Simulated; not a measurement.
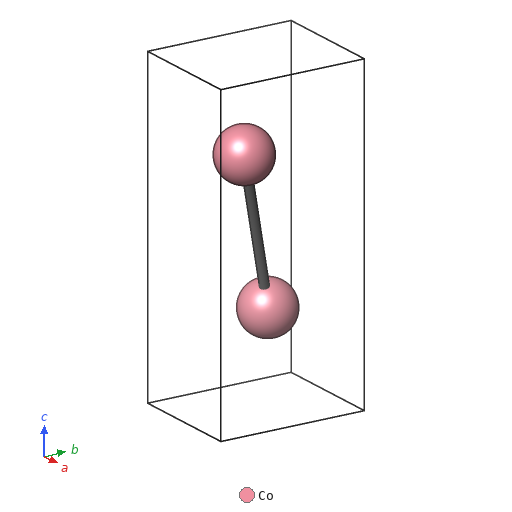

System: Co, space group P6_3/mmc (No. 194). The picture shows the conventional cell.

Structure:
```
Co
1.0
     2.50740    0.00000    0.00000
    -1.25370    2.17147    0.00000
     0.00000    0.00000    4.06990
Co
2
Cartesian
  0.0000 1.4476 1.0175
  1.2537 0.7238 3.0524
```

Calculation: volume and cell lengths of one structure relaxed by several density functionals; plane waves with PAW datasets, Γ-centred k mesh. All runs: collinear spin. The state reached is ferromagnetic.

- occupations: Gaussian
- smearing width: 0.1 eV

The space group named is that of the starting cell.

Describe the result: the volume by functional. The cases: LDA; PBE+D3(BJ); PBE.

LDA gives 10.020 Å³/atom, PBE+D3(BJ) 10.542 Å³/atom and PBE 10.849 Å³/atom.

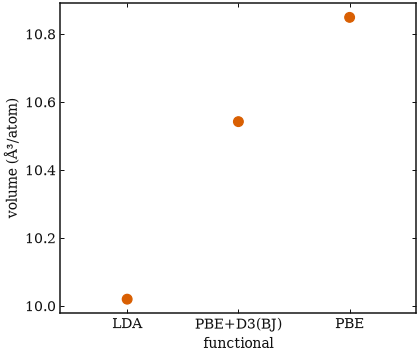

Timing: 3 of the runs behind this (inputs of 2 atoms) needed 53 to 88 s of wall time each, on 1 to 2 threads of Arm Neoverse V2. The hosts were shared with other jobs. The program was a development build.
